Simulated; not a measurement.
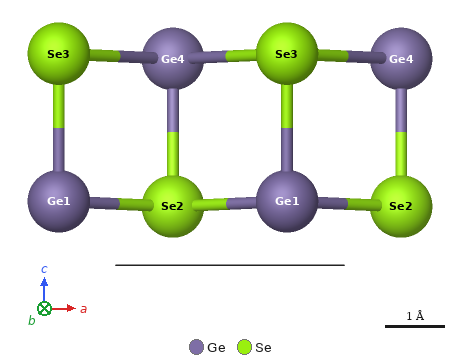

This is the input geometry for a relaxation of a slab of composition GeSe. Style: ball-and-stick. Shown: the 1 × 2 repeat of the cell, outlined in the plane, without the vacuum, along the b axis.

Case: biaxial strain -0.020, atoms relaxed.

Theory: DFT PBE+D3(BJ), scalar-relativistic, plane waves, PAW.

Input file:
```yaml
crystal:
  lattice:
    - [3.88344728, 0.0, 0.0]
    - [0.0, 4.1490278107, 0.0]
    - [0.0, 0.0, 31.5581319993]
  atoms:
    - { symbol: Ge, position: [0.75, 0.5989681805, 0.4616089275] }
    - { symbol: Se, position: [0.25, 0.0174007189, 0.4587952116] }
    - { symbol: Se, position: [0.75, 0.5174007189, 0.5412047884] }
    - { symbol: Ge, position: [0.25, 0.0989681805, 0.5383910725] }
  periodic: [true, true, false]
basis:
  ecutwfc: 420
kpoints:
  mp_grid: { grid: [8, 6, 1] }
  band_path:
    path:
      - [0, 0, 0]
      - [0.5, 0, 0]
      - [0.5, 0.5, 0]
      - [0, 0.5, 0]
      - [0, 0, 0]
      - [0.5, 0.5, 0]
    npoints: 8
hamiltonian:
  xc: pbe
  dispersion: d3bj
scf:
  occupations: { method: gaussian, width: 0.02 }
output:
  forces: true
  stress: true
  eigenvalues: true
  write_density: true
  write_potential: true
  elf: true
  volumetric_format: npy
relax:
  adjacent_minimum: "off"
  f_tol: 0.01
  max_steps: 40
```

Launched with:
```bash
dft run input.yaml --threads 2 --pin off --max-ram 5120MiB --backend cpu --events-out ev --progress --plain --runs-dir out
```

What does the optimiser find from here?

Answer. The energy falls by 7.3 meV per cell of the calculation in 3 geometry steps. Largest force component: 0.14 eV/Å at the start, 0.0038 eV/Å at the end. The largest moves relative to the layer's centre, 0.032 Å, are those of Se2 and Se3. Se2 goes at 31° to the normal (−c side). By element the largest moves are Se 0.032 Å, Ge 0.017 Å. The cell stays as it was. Near-neighbour distances that change, for instance: Ge1–Se2 3.098 → 3.073 Å, Ge1–Se2 (another image) 2.606 → 2.630 Å, Ge1–Se3 2.535 → 2.558 Å.

Timing: the PBE+D3(BJ) relaxation behind this (4 atoms in its input) took 99 s on 2 threads of Intel Xeon Platinum 8259CL (Skylake/Cascade Lake), with a peak memory of 1 GiB. The host was shared, and the program was a development build.
